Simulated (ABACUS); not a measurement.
# Energy of NbRu along an even scaling of the cell

System: NbRu (P4/mmm, 2 atoms in the cell).
Method: Kohn-Sham DFT of a periodic cell, PBE, PseudoDojo NC SR 0.4.1 PBE standard, no spin polarisation (ABACUS 3.10.1).

The 7 runs differ only in the geometry, by an even scaling of the cell at fixed fractional positions. The structure derives from an entry of the Crystallography Open Database.

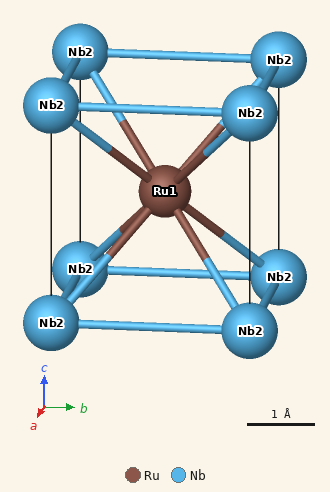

Figure 1. The structure of run 4 (ball-and-stick view of the cell of the calculation, seen at an oblique angle; atoms are numbered from 1 in the order of the input).

**The input of run 4**
```
INPUT_PARAMETERS
suffix              NbRu
calculation         scf
basis_type          lcao
pseudo_dir          ./
orbital_dir         ./
symmetry            1
dft_functional      pbe
ecutwfc             100
pseudo_rcut         10
nspin               1
nbands              19
ks_solver           genelpa
smearing_method     fd
smearing_sigma      0.00367493
scf_thr             1e-07
scf_nmax            100
mixing_type         broyden
mixing_beta         0.7
cal_force           1
cal_stress          1
out_mul             1
out_chg             1
out_pot             2
out_elf             1
```

**File STRU of run 4**
```
ATOMIC_SPECIES
Ru 101.0700 Ru.upf
Nb 92.9064 Nb.upf

NUMERICAL_ORBITAL
Ru_confined-atom_7au_3s2p2d1f.orb
Nb_confined-atom_7au_3s2p2d1f.orb

LATTICE_CONSTANT
1.8897261246

LATTICE_VECTORS
3.0000000000 0.0000000000 0.0000000000
0.0000000000 3.0000000000 0.0000000000
0.0000000000 0.0000000000 3.3800000000

ATOMIC_POSITIONS
Direct

Ru
0.0
1
0.5000000000 0.5000000000 0.5000000000 1 1 1

Nb
0.0
1
0.0000000000 0.0000000000 0.0000000000 1 1 1
```

**File KPT of run 4**
```
K_POINTS
0
Gamma
9 9 8 0 0 0
```

Command:
```bash
OMP_NUM_THREADS=1 mpirun -np 4 abacus > log
```

Run 2 differs from it as follows:
```diff
-out_chg             1
-out_pot             2
-out_elf             1
-3.0000000000 0.0000000000 0.0000000000
-0.0000000000 3.0000000000 0.0000000000
-0.0000000000 0.0000000000 3.3800000000
+2.9594544892 0.0000000000 0.0000000000
+0.0000000000 2.9594544892 0.0000000000
+0.0000000000 0.0000000000 3.3343187245
```

**Results, with one run withheld**

| run | volume per atom (Å³) | free energy per atom, from the lowest run given (meV) | pressure (GPa) |
| --- | --- | --- | --- |
| 1 | 14.297 | 169.90 | 34.35 |
| 2 | 14.602 | ? | ? |
| 3 | 14.906 | 67.39 | 20.13 |
| 4 | 15.210 | 35.02 | 14.05 |
| 5 | 15.514 | 13.69 | 8.51 |
| 6 | 15.818 | 2.42 | 3.52 |
| 7 | 16.123 | 0.00 | −0.97 |

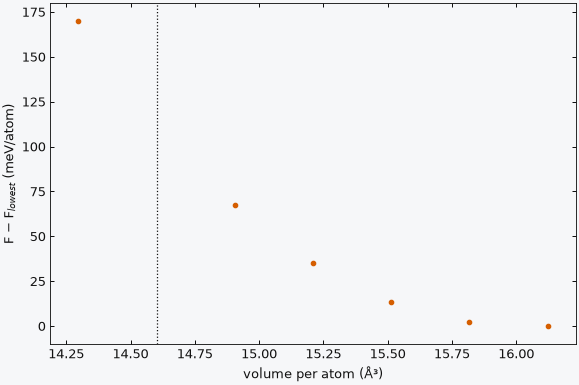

Figure 2. Free energy per atom of the runs given; the dotted line marks run 2.

Fit the runs given and predict run 2.

A cubic polynomial in V^(−2/3) (the Birch–Murnaghan form), fitted to the 6 runs given, misses them by at most 0.06 meV per atom. With x = V^(−2/3) − 0.16232 Å⁻², it reads F = 28.321 + 11035 x + 1.0702e+06 x² + 5.5907e+05 x³ (meV per atom). At run 2 it gives 111.81 meV per atom, and the run itself gives 111.91. The slope of the fit gives a pressure −dF/dV of 26.85 GPa there, and the run prints 26.86 GPa. The fit has its minimum at 16.053 Å³ per atom, where V d²F/dV² gives 233 GPa. Cell shape and fractional positions are held, so this is the stiffness under even scaling; the relaxed bulk modulus wasn't computed.

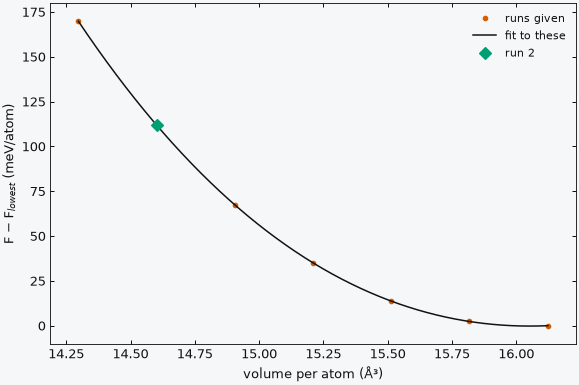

Figure 3. The fit and the withheld run.

**Some lines of the output (run 2)**
```
[...]
 E_Fermi        1.6856740453         22.9347719871
 E_Fermi        1.6870187468         22.9530675893
 E_Fermi        1.6927147897         23.0305662294
 E_Fermi        1.6895849302         22.9879823050
 E_Fermi        1.6895159369         22.9870436032
 E_Fermi        1.6894608590         22.9862942303
 E_Fermi        1.6894476710         22.9861147982
 E_Fermi        1.6894478942         22.9861178346
 E_KS(sigma->0) -326.7333772047      -4445.4356567674
 E_Fermi        1.6894478509         22.9861172455
 final etot is -4445.4474433 eV
 EFERMI = 22.986117245 eV
 TOTAL-PRESSURE: 268.631745 KBAR
 !FINAL_ETOT_IS -4445.4474433038894858 eV
```

Notes: Points of doubt noted for this run: home made orbitals.

Wall time of the runs with 2 atoms in the input: PBE equation of state (6 runs), 4 to 5.2 s each; PBE single point, 5.5 s. They ran on 4 MPI ranks of Intel Xeon Platinum 8581C (Emerald Rapids). Each time covers all that its run computed. The hosts were shared, so the times are rough.
